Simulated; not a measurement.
## Electronic structure of MnO in real space

```
Mn O
1.0
     3.18308    0.00000   -0.00007
     0.00000    3.18308   -0.00007
    -0.00009   -0.00009    4.15104
Mn O
2 2
Direct
  0.00000 0.00000 0.00000
  0.50000 0.50000 0.50000
  0.00000 0.00000 0.50000
  0.50000 0.50000 0.00000
```

Space group I4/mmm; computed pressure about −2 GPa in this cell; spin-polarised.

All numbers below come from an electronic-structure code, DFT PBEsol, scalar-relativistic, plane waves, PAW.

The density is the valence pseudo-density of a PAW calculation; it isn't the true density close to the nuclei.

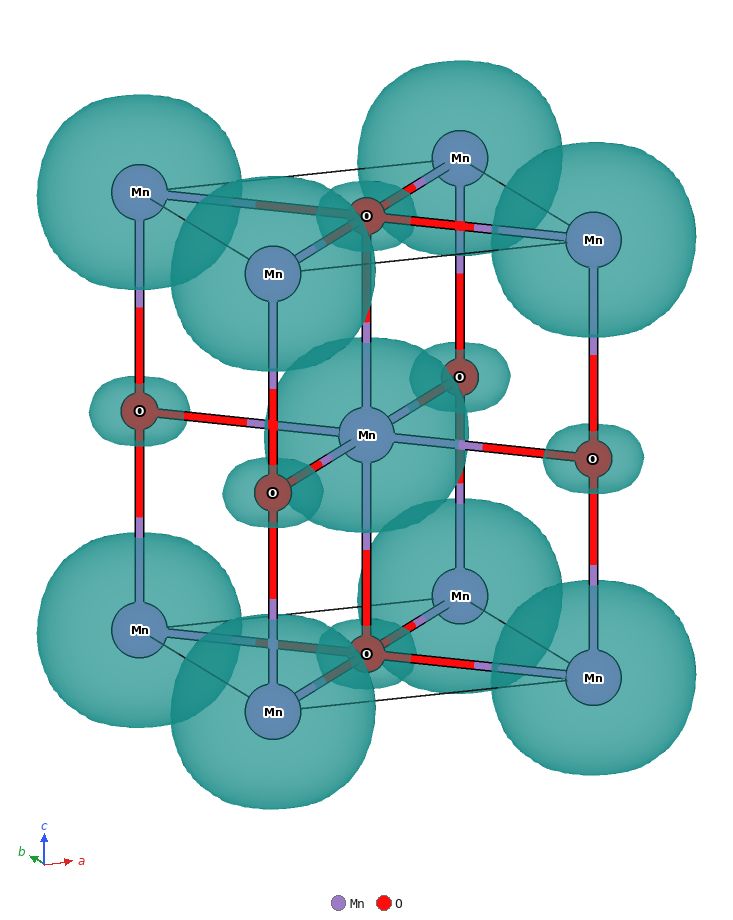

Figure 1. Isosurfaces of the magnetisation density (up minus down) at +0.2 (teal) and −0.2 e/Å³ (pink), seen slightly off an axis. Sticks mark near contacts.

Describe the spin distribution.

The largest spin moments sit on Mn: +3.8 μB (×2) in one cell of 4 atoms, with smaller moments on other sites: O (up to +0.21 μB): parallel main moments, as the calculation's own cell holds one site of this kind. The cell of the calculation (2 atoms) carries 4.6 μB of net spin moment. Only one sign reaches the isovalue.

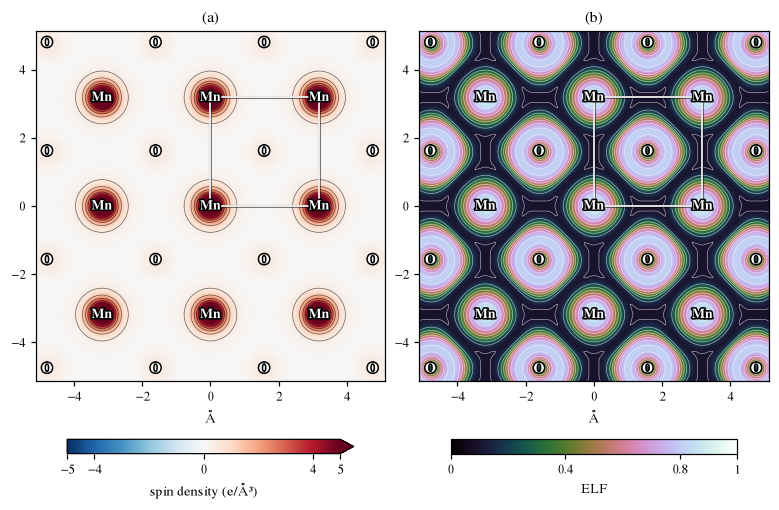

Figure 2. (a) spin density; (b) ELF on the (001) plane of the conventional cell.

What does the map show?

- The plane passes through Mn and O nuclei.
- Mn–O (2.25 Å): the ELF peaks at about 0.80 in the valence shell of O, 0.6 Å from its nucleus, and is about 0.15 at the midpoint: no localised pair shows between them.
- The features right at Mn lie inside the PAW spheres, where the map follows smoothed inner orbitals and isn't to be read closely.

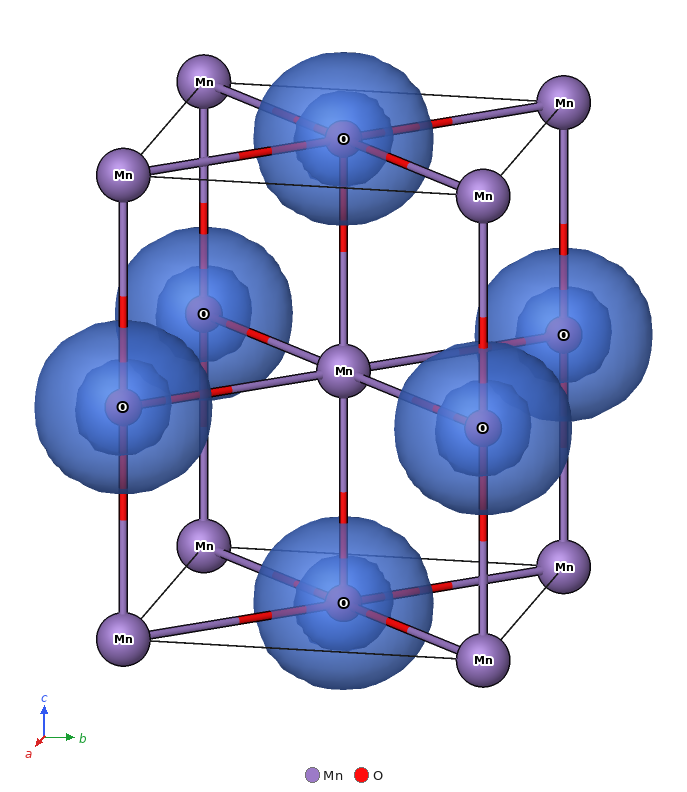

Figure 3. Isosurface of the ELF at 0.75 (blue), seen slightly off an axis. Core shells and regions of very low density are left out. Sticks mark near contacts.

Describe the localisation domains.

At this value the surface marks out two regions wrapped around O (the valence shell of each), counted in one cell of 4 atoms. Any copies at cell faces, edges or corners count once.


Mn–O (2.08 Å): the ELF peaks at about 0.80 in the valence shell of O, 0.6 Å from its nucleus, and is about 0.15 at the midpoint (no localised pair shows between them).

Metal or insulator at this level of theory?

It has no gap at the Fermi level in this calculation; for some compounds with open d or f shells that is a failure of the functional, or of the magnetic order tried, and not a property.

The PBEsol cell relaxation behind this (2 atoms in its input) needed 21 s on 2 threads of Intel Xeon 6975P-C (Granite Rapids), with a peak memory of 0.66 GiB. The command was `dft run input.yaml --threads 2 --pin off --max-ram 5120MiB --backend cpu --events-out ev --progress --plain --runs-dir out`. The host was shared with other jobs. The program was a development build.
